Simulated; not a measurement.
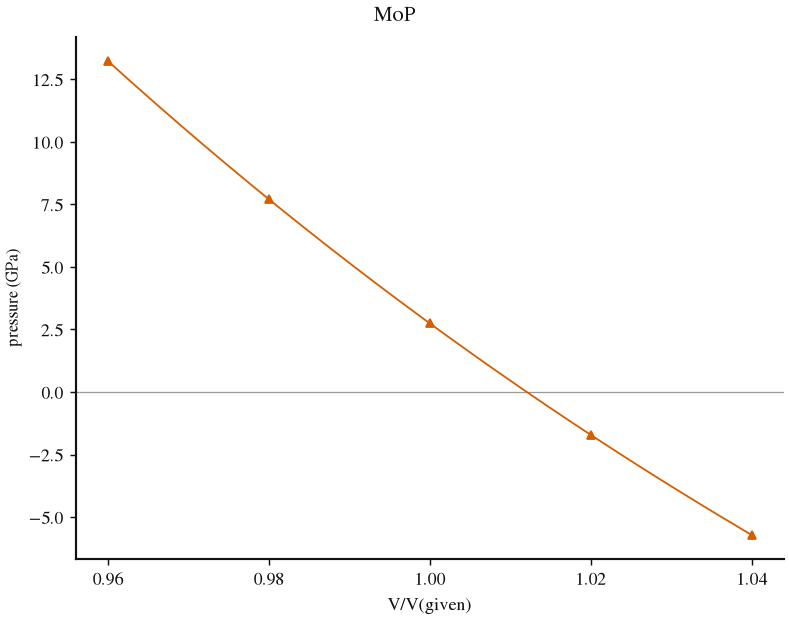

The picture above shows the pressure against V/V(given) for MoP, space group P-6m2 (No. 187).

Structure:
```cif
data_structure
_symmetry_space_group_name_H-M 'P 1'
_symmetry_Int_Tables_number 1
_cell_length_a 3.2230
_cell_length_b 3.2230
_cell_length_c 3.1910
_cell_angle_alpha 90.000
_cell_angle_beta 90.000
_cell_angle_gamma 120.000
_cell_volume 28.71
loop_
_atom_site_label
_atom_site_type_symbol
_atom_site_fract_x
_atom_site_fract_y
_atom_site_fract_z
_atom_site_occupancy
Mo1 Mo 0.00000 0.00000 0.00000 1
P1 P 0.33333 0.66667 0.50000 1
```

Method: periodic Kohn-Sham DFT of a crystal at fixed atoms, scaled to the stated factor times the given cell; pressure positive in compression. Level: PBE.

- method: frozen-core PAW
- relativity: scalar
- k mesh: 15×15×13
- occupations: Fermi–Dirac
- smearing width: 0.08 eV
- wave cutoff: 420 eV
- PAW set: soft_2

V(given) is 14.35 Å³/atom.

From this curve and the settings, what does the calculation give for the largest field gradient Vzz at the same points?

The largest field gradient Vzz rises from −0.654 1e21 V/m² at V/V(given) 0.96 to −0.586 1e21 V/m² at 1.04.

```tsv
V/V(given)	largest field gradient Vzz (1e21 V/m²)
0.96	-0.654
0.98	-0.639
1.00	-0.620
1.02	-0.603
1.04	-0.586
```

Note: field gradient without spin-orbit coupling on heavy atoms; no gap: field gradients move with the k mesh; the atomic fractions, and in a volume scan the shape, are frozen while scaling, which makes layered, chain and framework solids too stiff.

Time and hardware: 5 timed runs behind this (inputs of 2 atoms) took 4.8 to 19 s of wall time each (median 5 s), on one thread of Intel Xeon Platinum 8488C (Sapphire Rapids). Launch command: `dft run input.yaml --threads 1 --pin off --max-ram 2048MiB --backend cpu --events-out ev --progress --plain --runs-dir out`. The hosts were shared, and the program was a development build.
